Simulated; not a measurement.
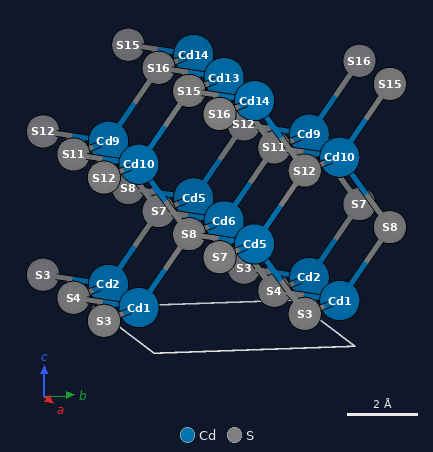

A slab of composition CdS (cut from the F-43m phase), before the constrained relaxation. A ball-and-stick model of the cell of the calculation, outlined in the plane, without the vacuum (origin shifted), seen slightly off an axis.

Case: clean slab, lower planes held. The slab is the (1 1 0) face of CdS. 8 atoms are held fixed.

Method: DFT PBE, scalar-relativistic, plane waves, PAW.

Input file:
```yaml
crystal:
  lattice:
    - [8.3809955924, 0.0, 0.0]
    - [0.0, 5.9262588165, 0.0]
    - [0.0, 0.0, 22.2857466943]
  atoms:
    - { symbol: Cd, position: [0.25, 0.5, 0.3589738369] }
    - { symbol: Cd, position: [0.75, 0.5, 0.3589738369] }
    - { symbol: S, position: [0.5, 0.25, 0.3589738369] }
    - { symbol: S, position: [0.0, 0.25, 0.3589738369] }
    - { symbol: Cd, position: [0.5, 0.0, 0.452991279] }
    - { symbol: Cd, position: [0.0, 0.0, 0.452991279] }
    - { symbol: S, position: [0.75, 0.75, 0.452991279] }
    - { symbol: S, position: [0.25, 0.75, 0.452991279] }
    - { symbol: Cd, position: [0.75, 0.5, 0.547008721] }
    - { symbol: Cd, position: [0.25, 0.5, 0.547008721] }
    - { symbol: S, position: [0.0, 0.25, 0.547008721] }
    - { symbol: S, position: [0.5, 0.25, 0.547008721] }
    - { symbol: Cd, position: [0.0, 0.0, 0.6410261631] }
    - { symbol: Cd, position: [0.5, 0.0, 0.6410261631] }
    - { symbol: S, position: [0.25, 0.75, 0.6410261631] }
    - { symbol: S, position: [0.75, 0.75, 0.6410261631] }
basis:
  ecutwfc: 420
kpoints:
  mp_grid: { grid: [2, 3, 1] }
hamiltonian:
  xc: pbe
scf:
  occupations: { method: gaussian, width: 0.05 }
output:
  forces: true
  eigenvalues: true
  write_density: true
  write_potential: true
  elf: true
  volumetric_format: npy
relax:
  adjacent_minimum: "off"
  f_tol: 0.03
  max_steps: 70
  constraints: [{ sites: [0, 1, 2, 3, 4, 5, 6, 7] }]
efield:
  axis: 3
  dipole_correction: true
  ramp_width: 0.04
```

Command:
```bash
dft run input.yaml --threads 4 --pin off --max-ram 12288MiB --backend cpu --events-out ev --progress --plain --runs-dir out
```

**What does the optimiser find from here?**

After 3 accepted moves (4 points after the start) the energy has fallen by 0.715 eV per cell of the calculation. Largest force component left free by the constraints: 0.91 eV/Å at the start, 0.03 eV/Å at the end. 1 step only repeated the SCF at the same geometry. The largest moves, 0.57 Å, are those of Cd13 and Cd14. Cd13 goes at 41° to the normal (−c side). Largest moves by element: Cd 0.57 Å, S 0.16 Å. The lattice vectors keep their values. Some distances before and after: Cd13–S15 2.566 → 2.482 Å, S7–Cd9 2.566 → 2.630 Å, S11–Cd13 2.566 → 2.505 Å, Cd10–S15 2.566 → 2.540 Å. Bond angles that change, for instance: Cd10–S15–Cd13 109.5° → 94.1°, Cd5–S12–Cd14 109.5° → 96.0°, S11–Cd13–S15 109.5° → 120.9°. Cost: 76 s on 4 threads of AMD EPYC 7R13 Processor (Zen 3) (shared host), peak memory 2.2 GiB.

After the run, drawn alike:

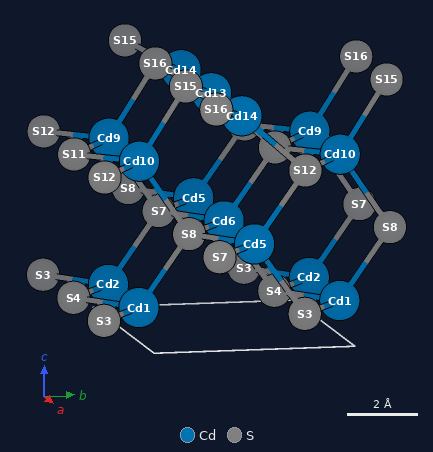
